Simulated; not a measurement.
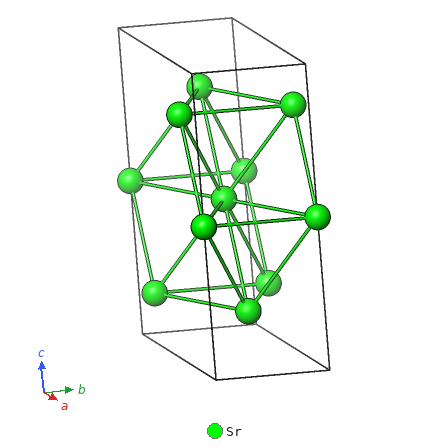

System: Sr, space group C2/m (No. 12). The picture shows the conventional cell.

The given structure:
```xyz
3
Lattice="3.7302 -2.1550 0.0081 3.7302 2.1550 0.0081 -2.4928 0.0000 10.6248" Properties=species:S:1:pos:R:3 pbc="T T T"
Sr   -1.2464    0.0000    5.3124
Sr    1.2419    0.0000    1.7790
Sr    3.7257    0.0000    8.8620
```

How it was computed, with an electronic-structure code: elements put in turn on all sites of one element of the given relaxed cell, each crystal relaxed again keeping its symmetry; energy over elements is per atom, over the elements' standard states; plane waves with PAW datasets, Γ-centred k mesh; energies extrapolated to zero smearing. Level: r2SCAN, no spin polarisation.

```
    setting   value
wave cutoff  500 eV
```

Predict the formation energies of the crystals made by putting other elements on the sites of Sr. The cases: Sn; Cu; Mg.

The lowest are Cu and Mg, which are equal within what the calculation resolves; Sn is 0.2410 eV/atom higher.

```tsv
element in place of Sr	formation energy (eV/atom)	volume per atom (Å³)
Sn	0.2454	27.18
Cu	0.0044	11.44
Mg	0.0044	22.64
```

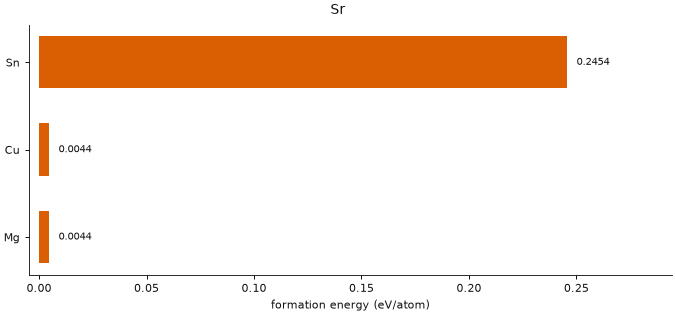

Timing: 4 timed runs behind this (r2SCAN cell relaxation; inputs of 3 atoms) needed 1.7 to 3.6 min of wall time each, on 1 to 2 threads (processor not recorded). The program was a development build.
